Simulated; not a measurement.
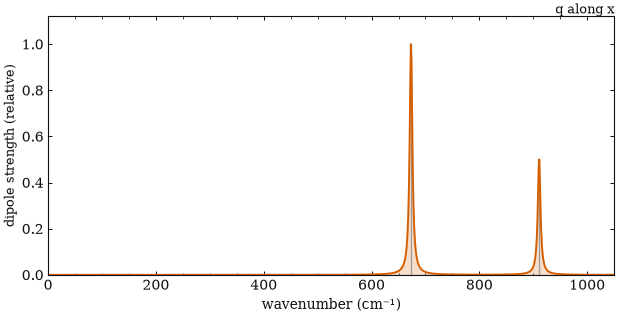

The figure shows the polar optical modes, transverse and longitudinal, approaching the zone centre along x for AlN, space group F-43m (No. 216). Lines are broadened by Lorentzians of 6 cm⁻¹ full width; the spectrum is scaled to its strongest line.

Starting cell:
```
CELL_PARAMETERS angstrom
0.00000 2.16438 2.16438
2.16438 0.00000 2.16438
2.16438 2.16438 0.00000
ATOMIC_POSITIONS crystal
Al 0.00000 0.00000 0.00000
N 0.75000 0.75000 0.75000
```

Computed with an electronic-structure code: optical phonons of an insulator on the approach to the zone centre along x, y and z with the field of polar modes, imaginary frequencies are negative; plane waves with PAW datasets. Level: LDA, no spin polarisation.

- wave cutoff: 420 eV
- k mesh: 10×10×10
- occupations: fixed
- pressure: 2 GPa

### Which of the stronger lines are transverse and which longitudinal?

The transverse (TO, twofold) lines lie at 673.1 and the longitudinal (LO) ones at 910.8 cm⁻¹, the same along x, y and z by the cubic symmetry.

The LDA phonon run behind this took 12 s of wall time on one thread of Intel Xeon 6975P-C (Granite Rapids), with a peak memory of 0.49 GiB. The command was `dft run input.yaml --threads 1 --pin off --max-ram 3072MiB --backend cpu --events-out ev --progress --plain --runs-dir out`. The host was shared, and the program was a development build.
